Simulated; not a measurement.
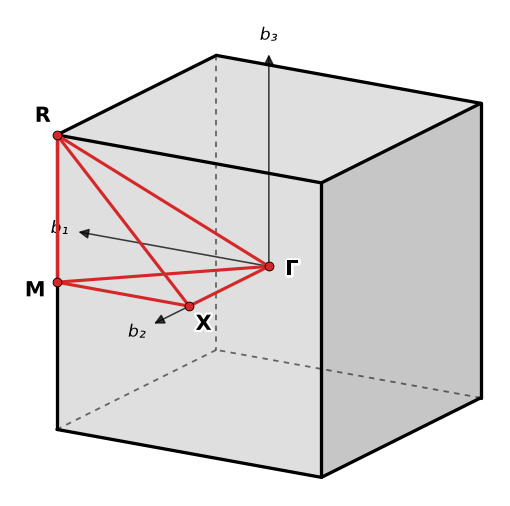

For Ba, the input geometry of an electronic-structure calculation (not necessarily at equilibrium); the starting structure was generated, so it need not be a known form of this composition: the figure shows the first Brillouin zone with its special points and a band path. Geometry calculated from the standardised cell; symmetry tolerance 0.002 Å.

Labels and path follow the convention of Hinuma et al. (2017), as computed by seekpath; the arrows show the directions of the reciprocal primitive vectors b₁, b₂, b₃.

### Which Bravais lattice has this zone?

A simple cubic lattice (cP; extended symbol cP2). The zone is a cube: 6 faces (6 with 4 edges), 12 edges, 8 vertices.

### In which order does the conventional band path visit the special points?

Γ–X–M–Γ–R–X | R–M

Run time: the calculation behind this (8 atoms in its input) took 6.8 s (wall time) on 4 threads of Arm Neoverse V2, with a peak memory of 1.1 GiB. The host was shared with other jobs. The program was a development build.
